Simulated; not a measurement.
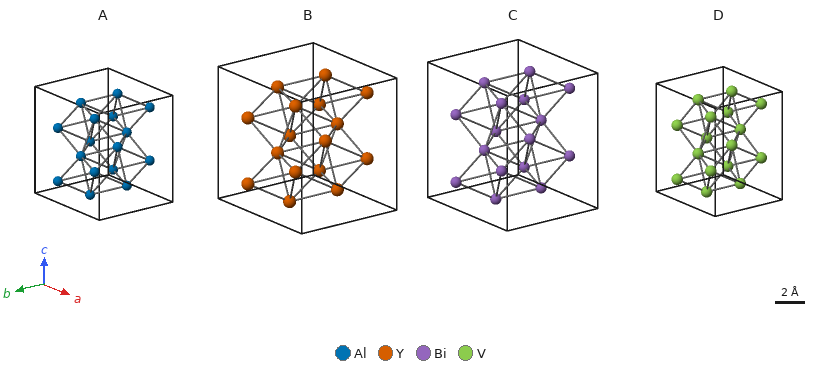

One structure type (space group P6_3/mmc for the parent) with different elements on its sites, each relaxed in cell and atoms to zero pressure (within 0.1 GPa). The picture is a ball-and-stick view of the cell of the calculation, repeated to show the pattern, seen from a free direction.

Method: DFT r2SCAN, scalar-relativistic, plane waves, PAW. Set-up: plane-wave cutoff 500 eV; occupations gaussian; smearing width 0.1 eV. The k-mesh is chosen for each cell (18×18×10, 12×12×8). Spin polarisation is switched on in some of the runs only.

**Give the formulas, and rank the crystals by volume per atom, smallest first.**

D = V (13.6 Å³), A = Al (16.0 Å³), C = Bi (31.1 Å³), B = Y (33.4 Å³).

**Which have a band gap?**

Al: metallic; Y: metallic; Bi: metallic; V: metallic.

Cost: 4 of the runs behind this (r2SCAN cell relaxation; inputs of 2 atoms) took 19 to 29 s of wall time each, on one thread of AMD EPYC 9R45 (Zen 5) or Intel Xeon 6975P-C (Granite Rapids). The hosts were shared, and the program was a development build.
